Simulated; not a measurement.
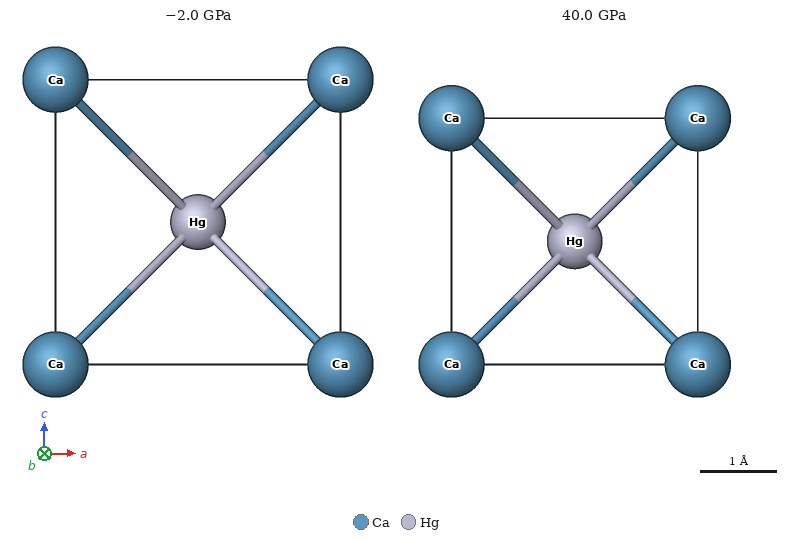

Solid CaHg (set up in Pm-3m), relaxed (cell and atoms) at several target pressures. The picture shows the first and the last member. The picture is a ball-and-stick view of the cell of the calculation, seen along the b axis.

Computed with an electronic-structure code: DFT PBEsol, scalar-relativistic, plane waves, PAW. Set-up: plane-wave cutoff 420 eV; k-point mesh 12 × 12 × 12; occupations gaussian; smearing width 0.1 eV; no spin polarisation; cell and atoms relaxed; force threshold 0.008 eV/Å.

| pressure (GPa) | volume (Å³/atom) | a (Å) |
| --- | --- | --- |
| −2.0 | 27.138 | 3.786 |
| 0.0 | 25.708 | 3.719 |
| 2.0 | 24.633 | 3.666 |
| 5.0 | 23.388 | 3.603 |
| 10.0 | ? | ? |
| 20.0 | 19.895 | 3.414 |
| 40.0 | 17.536 | 3.273 |

> One row is withheld. What does the calculation give there?

Murnaghan's form V = V₀(1 + B′P/B₀)^(−1/B′), with V₀ = 25.708 Å³ from the row at zero pressure, fits the other rows with B₀ = 42.7 GPa and B′ = 4.20 (largest miss 0.054 Å³). At 10.0 GPa it gives 25.708 × (1 + 4.20 × 10.0/42.7)^(−1/4.20) = 21.840 Å³ per atom. The calculation gives 21.878 Å³/atom (a = 3.524 Å). The estimate is 0.038 Å³/atom too low. From the first member to the last: Ca–Ca 3.786 → 3.273 Å, Ca–Hg 3.279 → 2.835 Å.

The whole series:

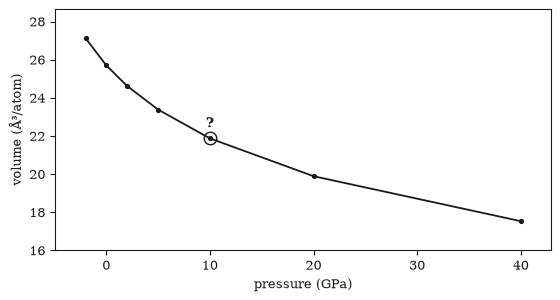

Timing: 7 of the runs behind this (inputs of 2 atoms) took 11 to 16 s of wall time each (median 14 s), on one thread (processor not recorded). Of these: PBEsol cell relaxation, 15 s. The program was a development build.
